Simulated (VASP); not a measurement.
Single-point calculation, with input and output: Mo (part 3 of 3)

Mo (Im-3m, 18 atoms in the cell); Kohn-Sham DFT of a periodic cell, PBE, VASP PAW PBE potentials, recommended, no spin polarisation (VASP 6.6.1); cutoff 520 eV, 3×3×5 k-mesh, methfessel-paxton of 0.1 eV. The structure derives from a Materials Project entry. It belongs to a series of runs on one base structure; here: grid = ENCUT=520 dk=0.35 cell=3x3x2 ISMEAR=1 SIGMA=0.1 LREAL=Auto EDIFF=1e-06. The settings are looser than a standard set-up, so the numbers are not reference values.

Geometry of the input (Å; fractional positions):
```
-4.7514  4.7514  4.7514
4.7514  -4.7514  4.7514
3.1676  3.1676  -3.1676
Mo 0.0000  0.0000  0.0000
Mo -0.0000  -0.0000  0.5000
Mo -0.0000  0.3333  0.0000
Mo -0.0000  0.3333  0.5000
Mo -0.0000  0.6667  0.0000
Mo -0.0000  0.6667  0.5000
Mo 0.3333  0.0000  0.0000
Mo 0.3333  0.0000  0.5000
Mo 0.3333  0.3333  0.0000
Mo 0.3333  0.3333  0.5000
Mo 0.3333  0.6667  0.0000
Mo 0.3333  0.6667  0.5000
Mo 0.6667  0.0000  0.0000
Mo 0.6667  0.0000  0.5000
Mo 0.6667  0.3333  0.0000
Mo 0.6667  0.3333  0.5000
Mo 0.6667  0.6667  0.0000
Mo 0.6667  0.6667  0.5000
```

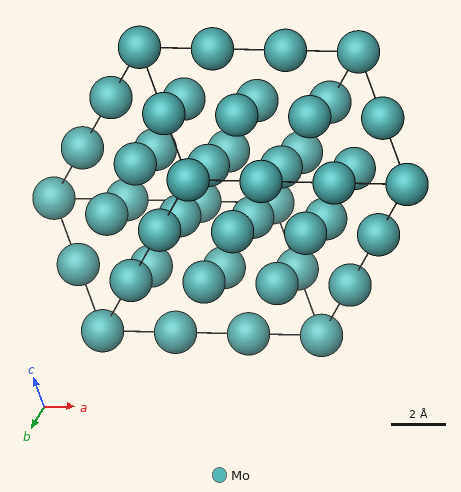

The structure as given in the input (spheres-only view of the cell of the calculation, seen at an oblique angle). An atom can appear more than once, as a periodic image.

Parts of OUTCAR, continued:
```
 k-point     5 :       0.0000    0.0000    0.2000
  band No.  band energies     occupation
      1     -48.9323      2.00000
      2     -48.7966      2.00000
      3     -48.7966      2.00000
      4     -48.7525      2.00000
      5     -48.7525      2.00000
      6     -48.7460      2.00000
      7     -48.7460      2.00000
      8     -48.7328      2.00000
      9     -48.7328      2.00000
     10     -48.7319      2.00000
     11     -48.6906      2.00000
     12     -48.6821      2.00000
     13     -48.6821      2.00000
     14     -48.6633      2.00000
     15     -48.6562      2.00000
     16     -48.6292      2.00000
     17     -48.5962      2.00000
     18     -48.5962      2.00000
     19     -23.4674      2.00000
     20     -23.4067      2.00000
     21     -23.4067      2.00000
     22     -23.3689      2.00000
     23     -23.3689      2.00000
     24     -23.3189      2.00000
     25     -23.3189      2.00000
     26     -23.3165      2.00000
     27     -23.2813      2.00000
     28     -23.2481      2.00000
     29     -23.2481      2.00000
     30     -23.2481      2.00000
     31     -23.2096      2.00000
     32     -23.2086      2.00000
     33     -23.2086      2.00000
     34     -23.1208      2.00000
     35     -23.1041      2.00000
     36     -23.1041      2.00000
     37     -23.0875      2.00000
     38     -23.0119      2.00000
     39     -23.0119      2.00000
     40     -23.0118      2.00000
     41     -23.0118      2.00000
     42     -22.9709      2.00000
     43     -22.9709      2.00000
     44     -22.9627      2.00000
     45     -22.9569      2.00000
     46     -22.8357      2.00000
     47     -22.6614      2.00000
     48     -22.6614      2.00000
     49     -22.6427      2.00000
     50     -22.6280      2.00000
     51     -22.6280      2.00000
     52     -22.6259      2.00000
     53     -22.6259      2.00000
     54     -22.5306      2.00000
     55     -22.5306      2.00000
     56     -22.5293      2.00000
     57     -22.4715      2.00000
     58     -22.4433      2.00000
     59     -22.4204      2.00000
     60     -22.4204      2.00000
     61     -22.3934      2.00000
     62     -22.3628      2.00000
     63     -22.3628      2.00000
     64     -22.3135      2.00000
     65     -22.3135      2.00000
     66     -22.3084      2.00000
     67     -22.3084      2.00000
     68     -22.2991      2.00000
     69     -22.2921      2.00000
     70     -22.2921      2.00000
     71     -22.2696      2.00000
     72     -22.2611      2.00000
     73       5.5736      2.00000
     74       7.2468      2.00000
     75       7.4630      2.00000
     76       7.4630      2.00000
     77       7.5839      2.00000
     78       7.5839      2.00000
     79       7.6016      2.00000
     80       7.6016      2.00000
     81       7.7459      2.00000
     82       7.7459      2.00000
     83       7.8747      2.00000
     84       7.8747      2.00000
     85       8.1895      2.00000
     86       8.1895      2.00000
     87       8.3502      2.00000
     88       8.4777      2.00000
     89       8.4777      2.00000
     90       8.6094      2.00000
     91       8.6712      2.00000
     92       8.8613      2.00000
     93       9.0135      2.00000
     94       9.1585      2.00000
     95       9.2185      2.00000
     96       9.2842      2.00000
     97       9.2842      2.00000
     98       9.3062      2.00000
     99       9.3062      2.00000
    100       9.4823      2.00000
    101       9.5568      2.00000
    102       9.5639      2.00000
    103       9.5639      2.00000
    104       9.7243      2.00000
    105       9.7243      2.00000
    106       9.8368      2.00000
    107       9.8368      2.00000
    108      10.0087      2.00000
    109      10.0122      2.00000
    110      10.5488      2.00000
    111      10.5488      2.00000
    112      10.6244      2.00000
    113      10.6244      2.00000
    114      10.7554      2.00000
    115      10.7582      2.00000
    116      10.8700      2.00000
    117      10.8700      2.00000
    118      10.9429      2.00000
    119      11.3967      2.00000
    120      11.7399      2.00000
    121      11.7399      2.00000
    122      11.8230      2.00000
    123      11.8230      2.00000
    124      12.2066      2.05305
    125      12.7281     -0.00000
    126      13.0999     -0.00000
    127      13.1095     -0.00000
    128      13.1095     -0.00000
    129      13.2862     -0.00000
    130      13.2870     -0.00000
    131      13.3212     -0.00000
    132      13.3216     -0.00000
    133      13.5460     -0.00000
    134      13.5481     -0.00000
    135      13.6542     -0.00000
    136      13.7528     -0.00000
    137      13.7605     -0.00000
    138      13.7781     -0.00000

 k-point     6 :       0.3333   -0.0000    0.2000
  band No.  band energies     occupation
      1     -48.8833      2.00000
      2     -48.8763      2.00000
      3     -48.8176      2.00000
      4     -48.7620      2.00000
      5     -48.7530      2.00000
      6     -48.7374      2.00000
      7     -48.7212      2.00000
      8     -48.7081      2.00000
      9     -48.7059      2.00000
     10     -48.7020      2.00000
     11     -48.6964      2.00000
     12     -48.6914      2.00000
     13     -48.6914      2.00000
     14     -48.6857      2.00000
     15     -48.6543      2.00000
     16     -48.6490      2.00000
     17     -48.6011      2.00000
     18     -48.5797      2.00000
     19     -23.5475      2.00000
     20     -23.5053      2.00000
     21     -23.4292      2.00000
     22     -23.4199      2.00000
     23     -23.3918      2.00000
     24     -23.3642      2.00000
     25     -23.3598      2.00000
     26     -23.3551      2.00000
     27     -23.3439      2.00000
     28     -23.2994      2.00000
     29     -23.2862      2.00000
     30     -23.2593      2.00000
     31     -23.2351      2.00000
     32     -23.2202      2.00000
     33     -23.1396      2.00000
     34     -23.0955      2.00000
     35     -23.0750      2.00000
     36     -23.0279      2.00000
     37     -23.0204      2.00000
     38     -22.9885      2.00000
     39     -22.9226      2.00000
     40     -22.9205      2.00000
     41     -22.9005      2.00000
     42     -22.8858      2.00000
     43     -22.8280      2.00000
     44     -22.8029      2.00000
     45     -22.7622      2.00000
     46     -22.7503      2.00000
     47     -22.7245      2.00000
     48     -22.7198      2.00000
     49     -22.7036      2.00000
     50     -22.6683      2.00000
     51     -22.6663      2.00000
     52     -22.6553      2.00000
     53     -22.6390      2.00000
     54     -22.6229      2.00000
     55     -22.4923      2.00000
     56     -22.4510      2.00000
     57     -22.4472      2.00000
     58     -22.4406      2.00000
     59     -22.4380      2.00000
     60     -22.4209      2.00000
     61     -22.4070      2.00000
     62     -22.4045      2.00000
     63     -22.4028      2.00000
     64     -22.3723      2.00000
     65     -22.3713      2.00000
     66     -22.3567      2.00000
     67     -22.3334      2.00000
     68     -22.3240      2.00000
     69     -22.3158      2.00000
     70     -22.2971      2.00000
     71     -22.2950      2.00000
     72     -22.2811      2.00000
     73       6.4510      2.00000
     74       6.5729      2.00000
     75       7.2554      2.00000
     76       7.3911      2.00000
     77       7.6344      2.00000
     78       7.6684      2.00000
     79       7.6860      2.00000
     80       7.7334      2.00000
     81       7.9289      2.00000
     82       7.9736      2.00000
     83       8.0417      2.00000
     84       8.1164      2.00000
     85       8.1610      2.00000
     86       8.2301      2.00000
     87       8.2410      2.00000
     88       8.2935      2.00000
     89       8.3313      2.00000
     90       8.3848      2.00000
     91       8.6194      2.00000
     92       8.9098      2.00000
     93       9.0215      2.00000
     94       9.0462      2.00000
     95       9.0464      2.00000
     96       9.0948      2.00000
     97       9.1132      2.00000
     98       9.3858      2.00000
     99       9.3921      2.00000
    100       9.4365      2.00000
    101       9.4599      2.00000
    102       9.4957      2.00000
    103       9.6133      2.00000
    104       9.6570      2.00000
    105       9.6708      2.00000
    106       9.7864      2.00000
    107       9.8112      2.00000
    108       9.8895      2.00000
    109      10.3784      2.00000
    110      10.4332      2.00000
    111      10.5108      2.00000
    112      10.5546      2.00000
    113      10.6584      2.00000
    114      10.6736      2.00000
    115      10.6977      2.00000
    116      11.0363      2.00000
    117      11.0935      2.00000
    118      11.1009      2.00000
    119      11.3671      2.00000
    120      11.5376      2.00000
    121      11.7187      2.00000
    122      11.7783      2.00000
    123      12.2804      1.97315
    124      12.4128      0.22115
    125      12.5586     -0.01627
    126      12.5677     -0.01198
    127      12.7266     -0.00000
    128      12.7389     -0.00000
    129      12.8606     -0.00000
    130      12.9897     -0.00000
    131      13.0223     -0.00000
    132      13.1939     -0.00000
    133      13.2248     -0.00000
    134      13.4760     -0.00000
    135      13.4808     -0.00000
    136      13.5343     -0.00000
    137      13.5557     -0.00000
    138      13.8430     -0.00000

 [... further k-points ...]

 [bands above 138 left out]

------------------------ aborting loop because EDIFF is reached ----------------------------------------

  FORCE on cell =-STRESS in cart. coord.  units (eV):
  Direction    XX          YY          ZZ          XY          YZ          ZX
  --------------------------------------------------------------------------------------
  -------------------------------------------------------------------------------------
  Total       -2.2375897     -2.2375897     -2.6977473     -1.4582004      0.4428904      0.4428903
  in kB      -12.5328586    -12.5328586    -15.1102258     -8.1674579      2.4806528      2.4806522
  external PRESSURE =     -13.3919810 kB  Pullay stress =       0.0000000 kB

 VOLUME and BASIS-vectors are now :
 -----------------------------------------------------------------------------
  energy-cutoff  :      520.00
  volume of cell :      286.05
      direct lattice vectors                 reciprocal lattice vectors
    -4.751426916  4.751426916  4.751426916     0.000000000  0.105231546  0.105231546
     4.751426916 -4.751426916  4.751426916     0.105231546  0.000000000  0.105231546
     3.167617944  3.167617944 -3.167617944     0.157847319  0.157847319  0.000000000

 POSITION                                       TOTAL-FORCE (eV/Angst)
 -----------------------------------------------------------------------------------
      0.00000      0.00000      0.00000        -0.000000      0.000000      0.000000
      1.58381      1.58381     -1.58381         0.000000     -0.000000      0.000000
      1.58381     -1.58381      1.58381         0.000000     -0.000000     -0.000000
      3.16762      0.00000     -0.00000         0.000000     -0.000000     -0.000000
      3.16762     -3.16762      3.16762        -0.000000     -0.000000      0.000000
      4.75143     -1.58381      1.58381        -0.000000      0.000000      0.000000
     -1.58381      1.58381      1.58381         0.000000      0.000000      0.000000
      0.00000      3.16762     -0.00000         0.000000     -0.000000      0.000000
      0.00000      0.00000      3.16762        -0.000000      0.000000     -0.000000
      1.58381      1.58381      1.58381        -0.000000     -0.000000     -0.000000
      1.58381     -1.58381      4.75143         0.000000     -0.000000      0.000000
      3.16762     -0.00000      3.16762         0.000000     -0.000000     -0.000000
     -3.16762      3.16762      3.16762         0.000000      0.000000     -0.000000
     -1.58381      4.75143      1.58381        -0.000000      0.000000     -0.000000
     -1.58381      1.58381      4.75143         0.000000      0.000000      0.000000
     -0.00000      3.16762      3.16762        -0.000000      0.000000     -0.000000
      0.00000      0.00000      6.33524         0.000000      0.000000      0.000000
      1.58381      1.58381      4.75143         0.000000      0.000000     -0.000000
 -----------------------------------------------------------------------------------
    total drift:                               -0.000000      0.000000      0.000000

  FREE ENERGIE OF THE ION-ELECTRON SYSTEM (eV)
  ---------------------------------------------------
  free  energy   TOTEN  =      -196.8378973827 eV

  energy  without entropy=     -196.8311689090  energy(sigma->0) =     -196.83565456
```

CONTCAR:
```
Mo
   1.00000000000000
    -4.7514269156999998    4.7514269156999998    4.7514269156999998
     4.7514269156999998   -4.7514269156999998    4.7514269156999998
     3.1676179437999998    3.1676179437999998   -3.1676179437999998
  Mo
    18
Direct
     0.0000000000000000    0.0000000000000000    0.0000000000000000
     0.0000000000000000    0.0000000000000000    0.5000000000000000
     0.0000000000000000    0.3333333332999970    0.0000000000000000
     0.0000000000000000    0.3333333332999970    0.5000000000000000
     0.0000000000000000    0.6666666667000030    0.0000000000000000
     0.0000000000000000    0.6666666667000030    0.5000000000000000
     0.3333333332999970    0.0000000000000000    0.0000000000000000
     0.3333333332999970    0.0000000000000000    0.5000000000000000
     0.3333333332999970    0.3333333332999970    0.0000000000000000
     0.3333333332999970    0.3333333332999970    0.5000000000000000
     0.3333333332999970    0.6666666667000030    0.0000000000000000
     0.3333333332999970    0.6666666667000030    0.5000000000000000
     0.6666666667000030    0.0000000000000000    0.0000000000000000
     0.6666666667000030    0.0000000000000000    0.5000000000000000
     0.6666666667000030    0.3333333332999970    0.0000000000000000
     0.6666666667000030    0.3333333332999970    0.5000000000000000
     0.6666666667000030    0.6666666667000030    0.0000000000000000
     0.6666666667000030    0.6666666667000030    0.5000000000000000

  0.00000000E+00  0.00000000E+00  0.00000000E+00
  0.00000000E+00  0.00000000E+00  0.00000000E+00
  0.00000000E+00  0.00000000E+00  0.00000000E+00
  0.00000000E+00  0.00000000E+00  0.00000000E+00
  0.00000000E+00  0.00000000E+00  0.00000000E+00
  0.00000000E+00  0.00000000E+00  0.00000000E+00
  0.00000000E+00  0.00000000E+00  0.00000000E+00
  0.00000000E+00  0.00000000E+00  0.00000000E+00
  0.00000000E+00  0.00000000E+00  0.00000000E+00
  0.00000000E+00  0.00000000E+00  0.00000000E+00
  0.00000000E+00  0.00000000E+00  0.00000000E+00
  0.00000000E+00  0.00000000E+00  0.00000000E+00
  0.00000000E+00  0.00000000E+00  0.00000000E+00
  0.00000000E+00  0.00000000E+00  0.00000000E+00
  0.00000000E+00  0.00000000E+00  0.00000000E+00
  0.00000000E+00  0.00000000E+00  0.00000000E+00
  0.00000000E+00  0.00000000E+00  0.00000000E+00
  0.00000000E+00  0.00000000E+00  0.00000000E+00
```

Results in brief:

| quantity | value |
| --- | --- |
| outcome | converged |
| space group (tolerance 0.01 Å) | Im-3m (229) |
| electrons treated | 252 |
| free energy | −196.8379 eV |
| gap on the k-point mesh | none (metallic) |
| pressure | −1.34 GPa |
| largest force (length of the vector) | under 0.001 eV/Å |
| hardware | 1 thread of Intel Xeon (Sapphire Rapids), 256 GiB of memory available, shared host |

Settings noted for this run: grid = ENCUT=520 dk=0.35 cell=3x3x2 ISMEAR=1 SIGMA=0.1 LREAL=Auto EDIFF=1e-06. The settings depart from the standard set-up of this series, which can bear on the numbers.
